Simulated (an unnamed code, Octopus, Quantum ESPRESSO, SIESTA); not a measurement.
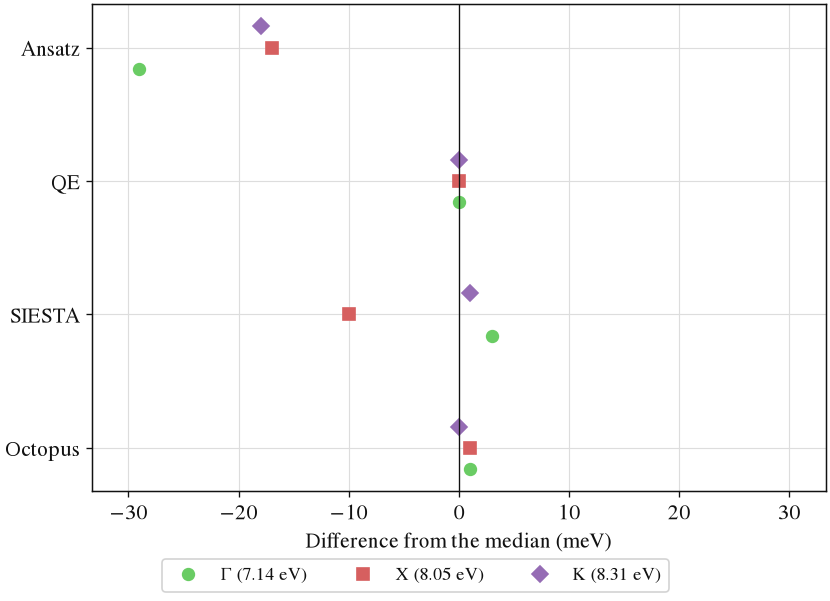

Lowest conduction level at each named k point, counted from the valence-band top at X, for fluorite-type CaF$_{2}$, space group Fm-3m, 3 atoms in the primitive cell; cubic a = 5.462 Å. Four programs ran PBEsol (no spin polarisation, no spin-orbit coupling) on the same cell and 8×8×8 k mesh. The plot shows each result less the median of the plane-wave and real-space runs, which the legend gives.

> What spread should one expect between these programs?

The plane-wave and real-space programs (unnamed code, Quantum ESPRESSO and Octopus) agree within 31 meV at these points; some share their pseudopotentials, which pulls the median their way. At a point that isn't plotted the departure is larger: −60 meV for SIESTA at L.

```csv
program,kind,valence electrons,Γ (eV),X (eV),K (eV)
Octopus,real-space grid,24,7.144,8.049,8.308
SIESTA,local basis,24,7.146,8.038,8.309
Quantum ESPRESSO,plane waves,24,7.143,8.048,8.308
unnamed code,plane waves,24,7.114,8.031,8.290
```

Settings. pseudodojo_pbesol (PseudoDojo 0.4, PBEsol), Fermi-Dirac smearing of 0.05 eV (Octopus). PseudoDojo 0.4 standard (PBEsol files), Fermi-Dirac smearing of 0.05 eV (SIESTA). PseudoDojo 0.4.1 SR PBEsol standard, 1143 eV cutoff, Fermi-Dirac smearing of 0.05 eV (Quantum ESPRESSO 7.5). Unnamed-code PAW, 420 eV cutoff, Fermi-Dirac smearing of 0.05 eV (unnamed code).

LDA, GGA and most meta-GGA functionals understate gaps. The unnamed code: the PAW data sets were made with another functional. SIESTA: the basis of atomic orbitals isn't converged, which shifts gaps and empty levels.

Wall-clock times with 3 atoms in the input: PBEsol band structure in the unnamed code, 1.9 s on 2 threads. The times give a sense of scale. The hosts were shared, so the times are rough. The unnamed code was a development build.
